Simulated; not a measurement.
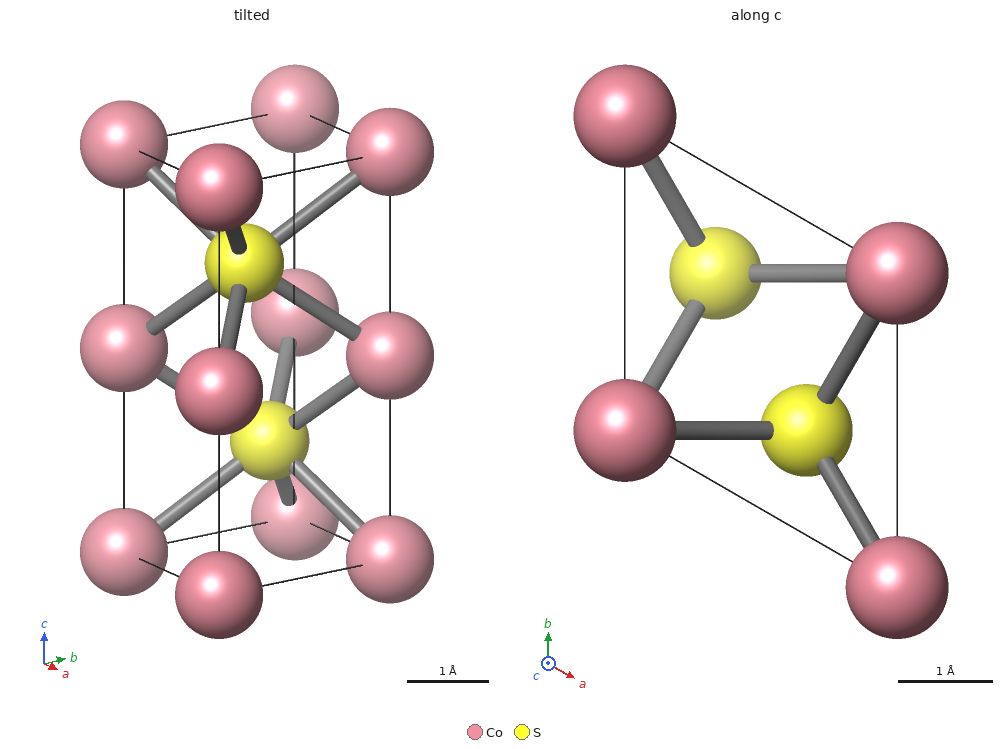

Shown here is a ball-and-stick view of the crystal, taken slightly off an axis and along the c axis. The box is the conventional unit cell; atoms on or close to its faces, edges and corners are drawn wherever they repeat. Cell: a = 3.35 Å, b = 3.35 Å, c = 5.13 Å, α = 90.00°, β = 90.00°, γ = 120.00°.

Its origin is a structure as deposited in the Crystallography Open Database. Earlier steps of the study may have refined or changed the cell and positions. A calculation with the program used it as input.

What structure is drawn here?

The solid is CoS. The space group is P6_3/mmc (No. 194); the lattice is primitive hexagonal. Type of structure: nickel arsenide (NiAs) type. Cell content 2 Co, 2 S; Z = 2. Each Co has six S in an octahedral arrangement at about 2.3 Å. S bonds to six Co in a distorted trigonal prismatic arrangement at about 2.3 Å. Some metal-metal contacts may not be counted. The bonds build a three-dimensional framework.

Run with an electronic-structure code, DFT PBE, scalar-relativistic, plane waves, PAW and these settings: plane waves to 420 eV, k-points on a 15×15×8 grid, Gaussian smearing of 0.1 eV, no spin polarisation (a spin-restricted run, not always the ground state).

Classify it as metallic or gapped, with the value.

No gap: in this calculation bands cross the Fermi level.

How are the electrons shared out in a Bader analysis?

Co +0.60 e; S -0.60 e.

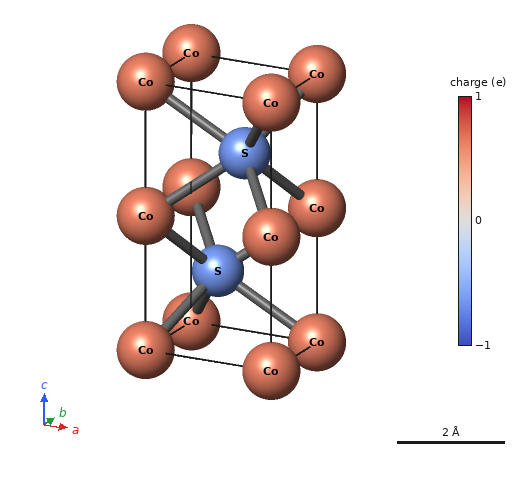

The atoms coloured by those charges. The run's cell of 4 atoms is drawn.

Is the structure in equilibrium?

Yes. All forces vanish to within 0.01 eV/Å. The pressure is 0.0 GPa, close to zero.

A run of the PBE single point behind this (4 atoms in its input) took 50 s of wall time on one thread (processor not recorded). The program was a development build.
